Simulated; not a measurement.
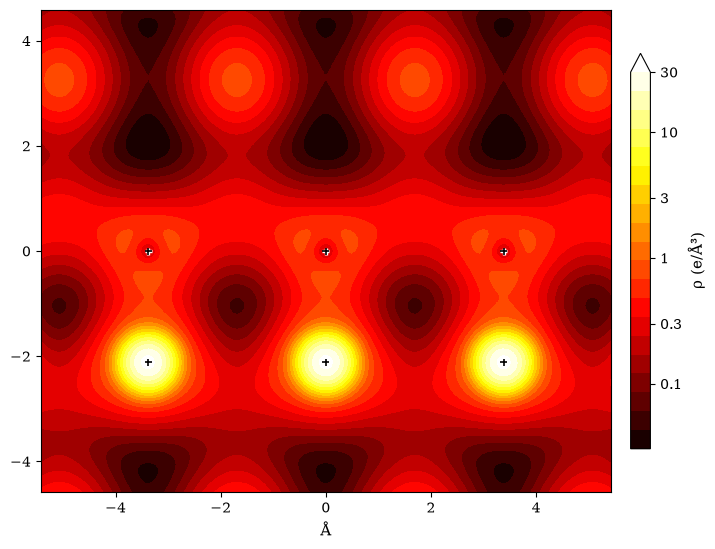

The valence charge density (pseudo) on a plane through atoms (crosses mark nuclei in the plane).

Theory: DFT, LDA, PAW with the program's default frozen-core files, scalar-relativistic.

Candidates:
A. W, a = 3.14 Å, b = 3.14 Å, c = 3.14 Å, α = 90.00°, β = 90.00°, γ = 90.00°. Space group Im-3m.
B. BAs, a = 3.38 Å, b = 3.38 Å, c = 8.47 Å, α = 90.00°, β = 90.00°, γ = 120.00°. Space group R3m; a structure from a database of computed crystals, not necessarily the ambient phase; changed on purpose from its base cell (equal xy, yz and zx shear strains of +1.5 %, PAW files); computed pressure about −7 GPa in this cell.

### Which system is this?

Candidate B: BAs on the (100) plane of the conventional cell, which holds B and As. B–As (2.12 Å): ρ at the midpoint is about 0.72 e/Å³.

Time and hardware: of two timed runs behind this, the shorter took 7.3 s of wall time and the longer 8.1 s, on one thread of Arm Neoverse V1. The hosts were shared, and the program was a development build.
